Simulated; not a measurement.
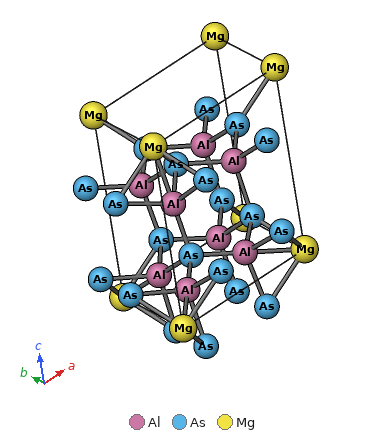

The figure gives a ball-and-stick picture of the atoms, viewed slightly off an axis. Thin lines show the simulation cell, with boundary atoms drawn in all their periodic places. A few atoms beyond the faces are included. Cell: a = 8.027 Å, b = 8.027 Å, c = 8.027 Å, α = 60.00°, β = 60.00°, γ = 60.00°.

Caption:

- Composition: MgAl₈As₈.
- With Z = 1, the cell contains 1 Mg, 8 Al, 8 As.
- Mg is coordinated by six As and four Al (about 2.8 Å to As, 2.6 Å to Al).
- The bonds build a three-dimensional framework.

Source of the structure: a structure listed in the Materials Project, repeated into a supercell with a point defect put in. Later steps of the study changed the cell or its atoms. It was the input of a calculation with the program.

A run of the PBEsol path search behind this (17 atoms in its input) took 3.1 min (wall time) on 4 threads of Intel Xeon Platinum 8581C (Emerald Rapids), with a peak memory of 2.2 GiB. The host was shared, so the time is rough. The program was a development build.
